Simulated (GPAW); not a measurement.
# SnS (F-43m) in GPAW: convergence with bands over plane waves of the response

Aim: find how far bands over plane waves of the response must go before the results for SnS settle, at LDA. This setting moves, with any that are tied to it; all else stays.

Everything below comes from runs of GPAW 26.7.0. Logs are shortened: lines on timing, memory, paths and dates and some standing lists are left out, and cuts for length are marked. The log counts tension as positive stress, the text compression.

### 1 The crystal as given

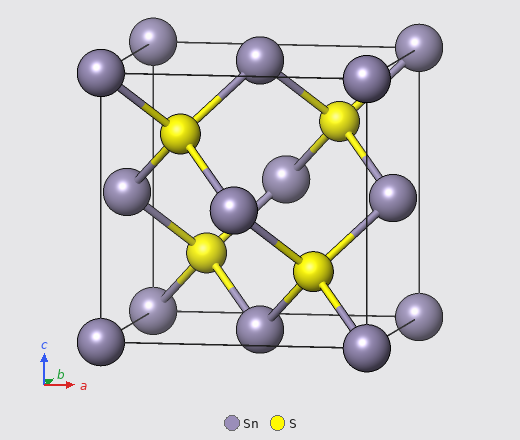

The structure, seen slightly off an axis (tin purple, sulfur yellow).

Measurements of this composition are mostly on another form, of space group No. 62.

### 2 With bands over plane waves of the response 0.15

run.py

```python
import json
import numpy as np
from ase import Atoms
from ase.dft.bandgap import bandgap
from ase.io import write
from gpaw import GPAW, PW
from gpaw.response.g0w0 import G0W0

atoms = Atoms(['Sn', 'S'],
              cell=[[0.0, 3.265142, 3.265142],
                    [3.265142, 0.0, 3.265142],
                    [3.265142, 3.265142, 0.0]],
              scaled_positions=[[0.0, 0.0, 0.0],
                                [0.25, 0.25, 0.25]],
              pbc=True)

calc = GPAW(mode=PW(450),
            xc='LDA',
            kpts={'size': (3, 3, 3), 'gamma': True},
            occupations={'name': 'fermi-dirac', 'width': 0.001},
            nbands=19,
            convergence={'density': 1e-06},
            maxiter=150,
            txt='gpaw.txt')
atoms.calc = calc
energy = atoms.get_potential_energy()
calc.write('gs.gpw')
write('result.traj', atoms)
print(f'Energy: {energy:.6f} eV')
print('Fermi level:', round(calc.get_fermi_level(), 4), 'eV')
print(f'Gap: {bandgap(calc)[0]:.4f} eV, direct: {bandgap(calc, direct=True)[0]:.4f} eV')

calc.diagonalize_full_hamiltonian(nbands=35)
calc.write('full.gpw', mode='all')

ibz = calc.get_ibz_k_points()
gap, vbm, cbm = bandgap(calc, output=None)
gap, direct, _ = bandgap(calc, direct=True, output=None)
gamma = int(np.abs(ibz).sum(1).argmin())
kpts = sorted({gamma, vbm[1], cbm[1], direct[1]})
gw = G0W0(calc='full.gpw',
          filename='gw',
          ecut=120,
          ecut_extrapolation=False,
          relbands=(-1, 1),
          kpts=kpts,
          integrate_gamma='WS',
          nbands=31,
          ppa=True)
gw.calculate()
results = {mode: {key: np.asarray(r[key]).tolist() for key in ['f', 'eps', 'vxc', 'exx', 'sigma', 'Z', 'qp', 'sigma_eskn']}
           for mode, r in gw.all_results.items()}
json.dump({'kpts': ibz[kpts].tolist(), 'results': results}, open('gw.json', 'w'))
for mode, r in results.items():
    f, qp = np.array(r['f']), np.array(r['qp'])
    print(mode, 'quasiparticle energies (eV):')
    print(qp.round(3))
    print(mode, 'gap:', round(qp[f < 0.5].min() - qp[f > 0.5].max(), 4), 'eV')
```

Potentials or basis: the program's PAW data sets (release 1.2.1) made for this functional, pw.

Run with:

```bash
> OMP_NUM_THREADS=1 python run.py
```

gpaw.txt:

```text
__  _  _
 | _ |_)|_||  |
 |__||  | ||/\| - 26.7.0

Input parameters:
  mode=PW(ecut=450.00000000000006),
  convergence={'density': 1e-06},
  kpts=MonkhorstPack(size=(3, 3, 3), gamma=True),
  maxiter=150,
  nbands=19,
  occupations=Occupations(name='fermi-dirac', width=0.001),
  xc=XC(name='LDA')

Diagonalizing LCAO Hamiltonian
Converting LCAO to pw mode

            S

       Sn

Atoms  # Å, Bohr magnetons
|   | symbol |        x |        y |        z |    initial magnetic moments |
|---|--------|----------|----------|----------|-----------------------------|
| 0 |     Sn | 0.000000 | 0.000000 | 0.000000 | ( 0.0000,  0.0000,  0.0000) |
| 1 |      S | 1.632571 | 1.632571 | 1.632571 | ( 0.0000,  0.0000,  0.0000) |

Unit cell  # Å
| periodic |        x |        y |        z |  lengths |    angles |
|----------|----------|----------|----------|----------|-----------|
|      yes | 0.000000 | 3.265142 | 3.265142 | 4.617608 | 60.000000 |
|      yes | 3.265142 | 0.000000 | 3.265142 | 4.617608 | 60.000000 |
|      yes | 3.265142 | 3.265142 | 0.000000 | 4.617608 | 60.000000 |

Number of symmetries: 24
Symmetry operations  # r_c * U_cc + t_c -> r_c
|    | kind |            matrix            |
|----|------|------------------------------|
|  0 |  E   |  1, 0, 0,  0, 1, 0,  0, 0, 1 |
|  1 |  σ   |  1, 0, 0,  0, 0, 1,  0, 1, 0 |
|  2 |  σ   |  1, 0,-1,  0, 1,-1,  0, 0,-1 |
|  3 |  C3  |  1, 0,-1,  0, 0,-1,  0, 1,-1 |
|  4 |  C3  |  1,-1, 0,  0,-1, 1,  0,-1, 0 |
|  5 |  σ   |  1,-1, 0,  0,-1, 0,  0,-1, 1 |
|  6 |  σ   |  0, 1, 0,  1, 0, 0,  0, 0, 1 |
|  7 |  C3  |  0, 1, 0,  0, 0, 1,  1, 0, 0 |
|  8 |  C2  |  0, 1,-1,  1, 0,-1,  0, 0,-1 |
|  9 |  S4  |  0, 1,-1,  0, 0,-1,  1, 0,-1 |
| 10 |  C3  |  0, 0, 1,  1, 0, 0,  0, 1, 0 |
| 11 |  σ   |  0, 0, 1,  0, 1, 0,  1, 0, 0 |
| 12 |  S4  |  0, 0,-1,  1, 0,-1,  0, 1,-1 |
| 13 |  C3  |  0, 0,-1,  0, 1,-1,  1, 0,-1 |
| 14 |  S4  |  0,-1, 1,  1,-1, 0,  0,-1, 0 |
| 15 |  C2  |  0,-1, 1,  0,-1, 0,  1,-1, 0 |
| 16 |  C3  |  0,-1, 0,  1,-1, 0,  0,-1, 1 |
| 17 |  S4  |  0,-1, 0,  0,-1, 1,  1,-1, 0 |
| 18 |  S4  | -1, 1, 0, -1, 0, 1, -1, 0, 0 |
| 19 |  C3  | -1, 1, 0, -1, 0, 0, -1, 0, 1 |
| 20 |  C3  | -1, 0, 1, -1, 1, 0, -1, 0, 0 |
| 21 |  S4  | -1, 0, 1, -1, 0, 0, -1, 1, 0 |
| 22 |  σ   | -1, 0, 0, -1, 1, 0, -1, 0, 1 |
| 23 |  C2  | -1, 0, 0, -1, 0, 1, -1, 1, 0 |

BZ-sampling:
  Number of BZ points: 27
  Number of IBZ points: 4

  Monkhorst-Pack size: [3, 3, 3]
  Monkhorst-Pack shift: [0, 0, 0]

K-points  # in reciprocal-cell coordinates
|   |                                coordinates |     weight |
|---|--------------------------------------------|------------|
| 0 | (  0.00000000,   0.00000000,   0.00000000) | 0.03703704 |
| 1 | (  0.33333333,   0.33333333,  -0.33333333) | 0.44444444 |
| 2 | (  0.33333333,   0.33333333,   0.00000000) | 0.22222222 |
| 3 | (  0.33333333,   0.33333333,   0.33333333) | 0.29629630 |

Plane wave coefficients: 1527
Cutoff: 450.00000000000006 eV

Spin-components: 1 (collinear spins)
Bands:           19
Projectors:      11
Spin-degeneracy: 2
Datatype:        complex128

Parallelization:
  kpt:    1
  domain: 1
  band:   1

Density:
  Valence electrons: 20.0
  Components: 1
  Grid points: [24 24 24]
  Charge: 0.0  # |e|

Potential:
  Grid points: [24 24 24]

species:
  Sn:
    name:    Tin
    Z:       50.0
    valence: 14
    core:    36
    charge:  0.0  # [|e|]
    compensation charges:
      type: gauss
      rc: 0.38  # [Å]
      lmax: 2
    cutoffs:
      filter: 2.23  # [Å]
      core: 2.35  # [Å]
    projectors
    | kind |    occ | energy [eV] | rcut [Å] |
    |------|--------|-------------|----------|
    |   5s |  2.000 |     -10.799 |    1.201 |
    |   5p |  2.000 |      -3.869 |    1.270 |
    |   4d | 10.000 |     -25.910 |    1.185 |
    |    s |        |      16.413 |    1.201 |
    |    p |        |      23.342 |    1.270 |
    |    d |        |       1.302 |    1.185 |

    Using partial waves for Sn as LCAO basis

  S:
    name:    Sulfur
    Z:       16.0
    valence: 6
    core:    10
    charge:  0.0  # [|e|]
    compensation charges:
      type: gauss
      rc: 0.24  # [Å]
      lmax: 2
    cutoffs:
      filter: 1.77  # [Å]
      core: 1.66  # [Å]
    projectors
    | kind |    occ | energy [eV] | rcut [Å] |
    |------|--------|-------------|----------|
    |   3s |  2.000 |     -17.278 |    0.974 |
    |   3p |  4.000 |      -7.106 |    0.979 |
    |    s |        |       9.933 |    0.974 |
    |    p |        |      20.105 |    0.979 |
    |    d |        |       0.000 |    0.900 |

    Using partial waves for S as LCAO basis

Reference energy: -178690.170754  # eV

eigensolver:
  PPCG
  Converge bands: occupied
  niter=2

density mixing:
  MSR1-Mixer
  Pratt-step length: 0.05
  Maximum mixing coefficient: 0.75
  Old densities: 10
  SVD Regularization: 0.005
  Good broyden scale: 1.0
  Trust region scale: 1.0
  Backstep threshold: 4.0
  History deletion threshold: 6.0
  Fourier metric: weight=20.0, sigma=0.015

occupation numbers:
  Fermi-Dirac:
    width: 0.0010  # eV

poisson solver:
  ecut: 3600.0000000000005  # eV

xc functional:
  name: None

convergence criteria:
- Maximum integral of absolute [dens]ity change: 1e-06 electrons / valence electron
- Maximum [total energy] change in last 3 cyles: 0.0005 eV / valence electron
- Maximum integral of absolute [eigenst]ate change: 4e-08 eV^2 / valence electron
maximum number of iterations: 150

SCF iterations
|iter     | |      energy | eigst |  dens |
|---------|-|-------------|-------|-------|
|iter:   1| |   -9.970228 | -0.25 |       |
|iter:   2| |   -9.852522 | -2.08 | -1.16 |
|iter:   3| |   -9.524879 | -1.97 | -1.21 |
|iter:   4| |   -9.519704 | -3.83 | -1.81 |
|iter:   5| |   -9.518193c| -4.31 | -2.13 |
|iter:   6| |   -9.518194c| -5.90 | -3.20 |
|iter:   7| |   -9.518196c| -6.95 | -3.58 |
|iter:   8| |   -9.518196c| -8.12c| -4.58 |
|iter:   9| |   -9.518196c| -8.04c| -5.36 |
|iter:  10| |   -9.518196c| -9.19c| -6.05c|

Converged in 10 steps
Energy contributions relative to reference atoms: (reference = -178690.170754)

Energy contributions:
  Kinetic:           5.628412
  Coulomb:          -7.699537
  Zero:              0.077678
  External:          0.000000
  Xc:               -7.524748
  Entropy:          -0.000000
  Spinorbit:         0.000000
  ----------------------------
  Free energy:      -9.518196
  Extrapolated:     -9.518196

dipole moment: (-24.426160, -24.426160, -24.426160)  # |e|*Ang

Fermi level: 2.840
Eigenvalues  # (at kpt = [0.000, 0.000, 0.000])
| band index |      eig [eV] | occ [0-2] |
|------------|---------------|-----------|
|          0 |       -18.624 |     2.000 |
|        ... |               |           |
|          2 |       -18.624 |     2.000 |
|          3 |       -18.607 |     2.000 |
|          4 |       -18.607 |     2.000 |
|          5 |       -10.081 |     2.000 |
|          6 |        -2.225 |     2.000 |
|          7 |         0.505 |     2.000 |
[... 9 lines left out ...]
|         17 |        11.857 |     0.000 |
|         18 |        11.857 |     0.000 |

Gap: 0.862 eV
Transition (v -> c):
  (s=0, k=1, n=9, [0.33, 0.33, -0.33]) -> (s=0, k=2, n=10, [0.33, 0.33, 0.00])
Direct/indirect transitions are different
Direct gap: 1.047 eV
Transition at: (s=0, k=2, n=9, [0.33, 0.33, 0.00])
# Writing to gs.gpw (mode='')

Matrix size: 1527x1527
# Writing to full.gpw (mode='all')
```

stdout:

```text
Energy: -9.518196 eV
Fermi level: 2.8405 eV
Gap: 0.8619 eV, direct: 1.0468 eV
IBZ(<points: 4, symmetries: 24>)
Occupied bands: 10
Calculating eigenvalues:
  k-points: 3
  Bands: 9-10 (inclusive)
HSE06-eigenvalue shifts:
  min: -2.620 eV
  ave: 1.211 eV
  max: 4.296 eV
GW quasiparticle energies (eV):
[[[0.753 5.742]
  [2.809 5.583]
  [2.587 3.933]]]
GW gap: 1.1235 eV
```

gw.w.txt:

```text
FrequencyGridDescriptor(from 0.000+0.000j to 0.000+27.211j eV, 2 points)
FrequencyGridDescriptor(from 0.000+0.000j to 0.000+27.211j eV, 2 points)

BZ k-points: Symmetries present (total): 24

27 k-points: 3 x 3 x 3 Monkhorst-Pack grid
4 k-points in the irreducible part of the Brillouin zone
       k-points in crystal coordinates                weights
[... 120 lines left out ...]
band       f     eps     vxc     exx   sigma  dsigma       Z      qp
                                                                   GW
   9   1.000   0.505 -14.635 -17.255   2.956  -0.356   0.737   0.753
  10   0.000   4.614 -11.766  -7.470  -2.850  -0.281   0.781   5.742
[... 7 lines left out ...]
k-point 2 (2): (0.333, 0.333, 0.000)                GW
band       f     eps     vxc     exx   sigma  dsigma       Z      qp
                                                                   GW
   9   1.000   2.118 -14.886 -16.109   1.844  -0.324   0.755   2.587
  10   0.000   3.165 -10.104  -6.470  -2.662  -0.265   0.790   3.933
```

Run time: 23 s. Hardware: 1 thread of INTEL XEON PLATINUM 8581C at 2.10GHz (Emerald Rapids), shared host; peak memory 0.35 GiB.

Results:

```yaml
Free_energy: -9.5182 eV
Band_gap_on_the_k_mesh_mean-field_level: 0.86 eV, indirect (least direct gap 1.05 eV)
Quasiparticle_gap: 1.12 eV
Least_direct_quasiparticle_gap: 1.35 eV
```

### 3 With bands over plane waves of the response 0.25

Edit run.py of step 2 so:

```diff
@@ -32,3 +32,3 @@
 
-calc.diagonalize_full_hamiltonian(nbands=35)
+calc.diagonalize_full_hamiltonian(nbands=55)
 calc.write('full.gpw', mode='all')
@@ -47,3 +47,3 @@
           integrate_gamma='WS',
-          nbands=31,
+          nbands=51,
           ppa=True)
```

Potentials or basis: the program's PAW data sets (release 1.2.1) made for this functional, pw.

Run with:

```bash
> OMP_NUM_THREADS=1 python run.py
```

It took 29 s on 1 thread of INTEL XEON PLATINUM 8581C at 2.10GHz (Emerald Rapids), shared host; peak memory 0.35 GiB.

It converged, with:

```yaml
Free_energy: -9.5182 eV
Band_gap_on_the_k_mesh_mean-field_level: 0.86 eV, indirect (least direct gap 1.05 eV)
Quasiparticle_gap: 1.15 eV
Least_direct_quasiparticle_gap: 1.37 eV
```

### 4 With bands over plane waves of the response 0.4

Edit run.py of step 3 so:

```diff
@@ -32,3 +32,3 @@
 
-calc.diagonalize_full_hamiltonian(nbands=55)
+calc.diagonalize_full_hamiltonian(nbands=86)
 calc.write('full.gpw', mode='all')
@@ -47,3 +47,3 @@
           integrate_gamma='WS',
-          nbands=51,
+          nbands=82,
           ppa=True)
```

Run with:

```bash
> OMP_NUM_THREADS=1 python run.py
```

Wall time 38 s (1 thread of INTEL XEON PLATINUM 8581C at 2.10GHz (Emerald Rapids), shared host); peak memory 0.35 GiB.

It converged, with:

- Free energy: -9.5182 eV
- Band gap on the k mesh, mean-field level: 0.86 eV, indirect (least direct gap 1.05 eV)
- Quasiparticle gap: 1.19 eV
- Least direct quasiparticle gap: 1.42 eV

### 5 With bands over plane waves of the response 0.6

Edit run.py of step 4 so:

```diff
@@ -32,3 +32,3 @@
 
-calc.diagonalize_full_hamiltonian(nbands=86)
+calc.diagonalize_full_hamiltonian(nbands=128)
 calc.write('full.gpw', mode='all')
@@ -47,3 +47,3 @@
           integrate_gamma='WS',
-          nbands=82,
+          nbands=124,
           ppa=True)
```

Run with:

```bash
> OMP_NUM_THREADS=1 python run.py
```

It took 51 s on 1 thread of INTEL XEON PLATINUM 8581C at 2.10GHz (Emerald Rapids), shared host; peak memory 0.36 GiB.

Results (log left out):

- Free energy: -9.5182 eV
- Band gap on the k mesh, mean-field level: 0.86 eV, indirect (least direct gap 1.05 eV)
- Quasiparticle gap: 1.24 eV
- Least direct quasiparticle gap: 1.47 eV

### 6 With bands over plane waves of the response 0.8

Edit run.py of step 5 so:

```diff
@@ -32,3 +32,3 @@
 
-calc.diagonalize_full_hamiltonian(nbands=128)
+calc.diagonalize_full_hamiltonian(nbands=169)
 calc.write('full.gpw', mode='all')
@@ -47,3 +47,3 @@
           integrate_gamma='WS',
-          nbands=124,
+          nbands=165,
           ppa=True)
```

Potentials or basis: the program's PAW data sets (release 1.2.1) made for this functional, pw.

Run with:

```bash
> OMP_NUM_THREADS=1 python run.py
```

Wall time 65 s (1 thread of INTEL XEON PLATINUM 8581C at 2.10GHz (Emerald Rapids), shared host); peak memory 0.36 GiB.

The run converged. Its results:

```
Free energy                              : -9.5182 eV
Band gap on the k mesh, mean-field level : 0.86 eV, indirect (least direct gap 1.05 eV)
Quasiparticle gap                        : 1.26 eV
Least direct quasiparticle gap           : 1.49 eV
```

### 7 With bands over plane waves of the response 1

Edit run.py of step 6 so:

```diff
@@ -32,3 +32,3 @@
 
-calc.diagonalize_full_hamiltonian(nbands=169)
+calc.diagonalize_full_hamiltonian(nbands=211)
 calc.write('full.gpw', mode='all')
@@ -47,3 +47,3 @@
           integrate_gamma='WS',
-          nbands=165,
+          nbands=207,
           ppa=True)
```

Run with:

```bash
> OMP_NUM_THREADS=1 python run.py
```

Wall time 75 s (1 thread of INTEL XEON PLATINUM 8581C at 2.10GHz (Emerald Rapids), shared host); peak memory 0.37 GiB.

Results (log left out):

| Quantity | Value |
| --- | --- |
| Free energy | -9.5182 eV |
| Band gap on the k mesh, mean-field level | 0.86 eV, indirect (least direct gap 1.05 eV) |
| Quasiparticle gap | 1.27 eV |
| Least direct quasiparticle gap | 1.51 eV |

### 8 With bands over plane waves of the response 1.4

Edit run.py of step 7 so:

```diff
@@ -32,3 +32,3 @@
 
-calc.diagonalize_full_hamiltonian(nbands=211)
+calc.diagonalize_full_hamiltonian(nbands=293)
 calc.write('full.gpw', mode='all')
@@ -47,3 +47,3 @@
           integrate_gamma='WS',
-          nbands=207,
+          nbands=289,
           ppa=True)
```

Run with:

```bash
> OMP_NUM_THREADS=1 python run.py
```

Run time: 98 s. Hardware: 1 thread of INTEL XEON PLATINUM 8581C at 2.10GHz (Emerald Rapids), shared host; peak memory 0.42 GiB.

The run converged. Its results:

- Free energy: -9.5182 eV
- Band gap on the k mesh, mean-field level: 0.86 eV, indirect (least direct gap 1.05 eV)
- Quasiparticle gap: 1.28 eV
- Least direct quasiparticle gap: 1.52 eV

### 9 Summary

```
bands over plane waves of the response  quasiparticle gap at the points computed (eV)  SCF cycles  CPU time (s)  peak memory (GiB)
                                  0.15                                          1.124          10            23               0.35
                                  0.25                                          1.146          10            29               0.35
                                   0.4                                          1.191          10            38               0.35
                                   0.6                                          1.237          10            51               0.36
                                   0.8                                          1.259          10            65               0.36
                                     1                                          1.273          10            75               0.37
                                   1.4                                          1.284          10            98               0.42
```

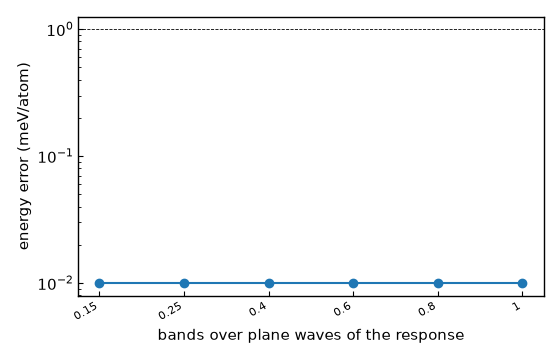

Size of the energy error against the tightest run, which is left out; errors under 0.01 meV/atom are drawn at 0.01, and the dashed line marks 1 meV/atom.

Against the tightest run, the quasiparticle gap at the points computed stays within 0.05 eV from 0.6 on. The tightest run that finished is the yardstick and may itself not be fully converged.

Caveats: all runs use coarse meshes; the quasiparticle gap is taken among the few k points that were corrected; the long-wavelength limit can be off by a per cent or two; spin-orbit coupling is left out, which moves the levels of the heavy elements; an odd mesh through Γ misses points on the zone boundary, where band edges often lie.
